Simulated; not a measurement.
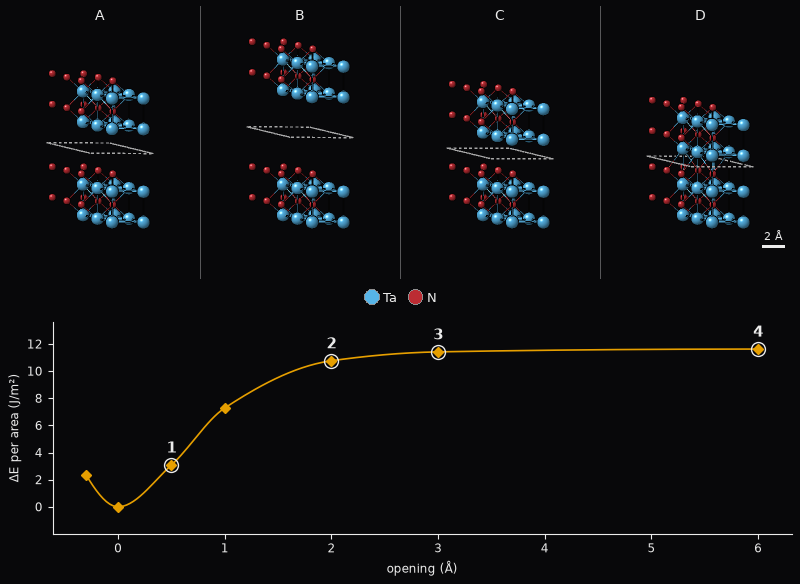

Energy scan for a crystal of TaN (P-6m2), in which the crystal is pulled apart rigidly along the normal of the (0 0 1) plane of the conventional cell, at a cut between a plane of N below and one of Ta above, 1.44 Å apart. One cut stands in each cell, which starts 8.7 Å high; nothing is relaxed, and the dashed outline marks the cut. The frames are shuffled; the numbered points of the plot belong to them. The picture is a ball-and-stick view of the layers on both sides of the cut, seen from the side, nearly along the cut plane.

Method: DFT r2SCAN, scalar-relativistic, plane waves, PAW. (plane-wave cutoff 500 eV; k-point mesh 23 × 23 × 7; occupations gaussian; smearing width 0.15 eV; no spin polarisation). Energies (free energies at the smearing named) are counted from the relaxed crystal.

Which frame belongs to which numbered point?

Point 1 is frame D (the opening 0.50 Å, 3.1 J/m²); 2 is frame C (the opening 2.00 Å, 10.8 J/m²); 3 is frame A (the opening 3.00 Å, 11.4 J/m²); 4 is frame B (the opening 6.00 Å, 11.6 J/m²). At the widest opening, 6.00 Å, the energy has risen by 11.6 J/m², where the curve has levelled off: this is the ideal work of separation, the sum of the two unrelaxed surface energies of a slab 8.7 Å thick. The steepest rise lies between 0.50 Å and 1.00 Å, with a mean traction of about 84 GPa. Pressing the cut together by 0.30 Å costs 2.3 J/m².

Timing: 7 of the runs behind this (r2SCAN single point; inputs of 6 atoms) took 58 s to 2.8 min of wall time each (median 94 s), on 2 threads of Arm Neoverse V1. Launch command: `dft run input.yaml --threads 2 --pin off --max-ram 5120MiB --backend cpu --events-out ev --progress --plain --runs-dir out`. The hosts were shared, and the program was a development build.
